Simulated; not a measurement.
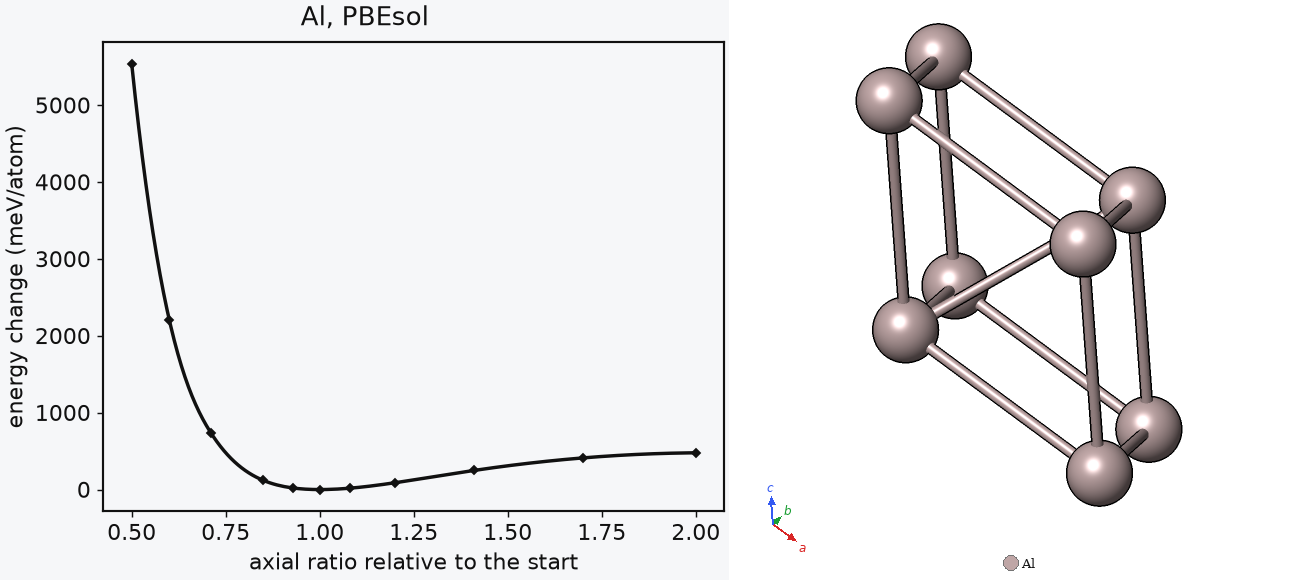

Computed with an electronic-structure code: deformation of a crystal at fixed volume, lengths along the axis scaled against those across it, fractional coordinates fixed, by plane-wave density functional theory with PAW datasets, free energies less that of the undisturbed cell; scalar-relativistic. Level: PBEsol, no spin polarisation.

- wave cutoff: 420 eV
- k mesh: 24×24×24
- occupations: Gaussian
- smearing width: 0.15 eV
- k shift: (0, 0, 0) (mesh steps)
- start: as given
- path: trigonal
- axis direction: (0.5774, 0.5774, 0.5774) (Cartesian unit vector)

The given structure:
```yaml
crystal:
  lattice:
    - [-1.59122, 1.59122, 1.59122]
    - [1.59122, -1.59122, 1.59122]
    - [1.59122, 1.59122, -1.59122]
  atoms:
    - { symbol: Al, position: [0.00000, 0.00000, 0.00000] }
```

Energy change against relative axial ratio for Al, space group Im-3m (No. 229). The cell is drawn beside the plot.

The energy change is 5541 meV/atom at relative axial ratio 0.50 and 478 meV/atom at 2.00; the lowest computed point is at relative axial ratio 1.00 (0 meV/atom), and no other minimum shows.

Limits of the calculation: reference crystal is not relaxed.

Run times: 11 of the runs behind this (PBEsol single point) took 2.9 to 11 s of wall time each (median 7.2 s), on one thread of Intel Xeon at 2.7 GHz. Launch command: `dft run input.yaml --threads 1 --pin off --max-ram 2560MiB --backend cpu --events-out ev --progress --plain --runs-dir out`. The hosts were shared, and the program was a development build.
